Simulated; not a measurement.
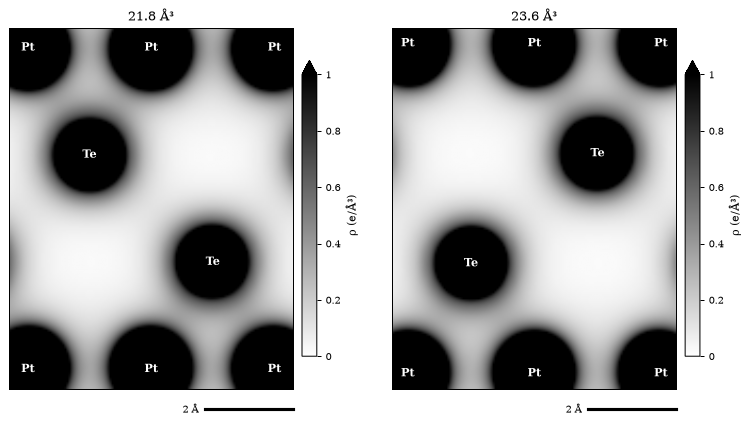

TePt. The valence electron density of cells scaled evenly to different volumes (given per atom above each panel), on the (110) plane of each (indices in the axes of the cell below), at one length scale and on one colour scale.

A structure from a database of computed crystals, not necessarily the ambient phase.

All numbers below come from Kohn-Sham DFT of a periodic cell, LDA, built-in PAW.

Core electrons are frozen (PAW), and the valence fields are smoothed inside the atomic spheres.

The largest cell:

```
Pt Te
1.0
     4.34649    0.00000    0.00000
    -2.17324    3.76417    0.00000
     0.00000    0.00000    5.77281
Pt Te
2 2
Direct
  0.00000 0.00000 0.00000
  0.00000 0.00000 0.50000
  0.33333 0.66667 0.25000
  0.66667 0.33333 0.75000
```

| volume (Å³/atom) | Te–Pt contact in the plane (Å) | ρ at its midpoint (e/Å³) | pressure (GPa) | 
| --- | --- | --- | --- |
| 21.83 | 2.820 | 0.373 | −5.0 | 
| 22.28 | 2.839 | ? | ? | 
| 23.61 | 2.895 | 0.330 | −12.6 | 

Q: Estimate the missing row, and compare with the calculation.

A: Over the known rows ln ρ falls by 1.63 per Å of Te–Pt distance (the line through the two), which gives 0.362 e/Å³ at 2.839 Å; the calculation gives 0.362 e/Å³. For the pressure, a straight line in volume between the neighbouring rows gives −6.9 GPa; the calculation gives −7.3, lower because pressure rises ever faster on compression.

Time and hardware: 3 timed runs behind this (LDA single point; inputs of 4 atoms) took 3.4 to 3.8 s of wall time each, on 2 threads of Arm Neoverse V1. Launch command: `dft run input.yaml --threads 2 --pin off --max-ram 5632MiB --backend cpu --events-out ev --progress --plain --runs-dir out`. The hosts were shared, so the times are rough. The program was a development build.
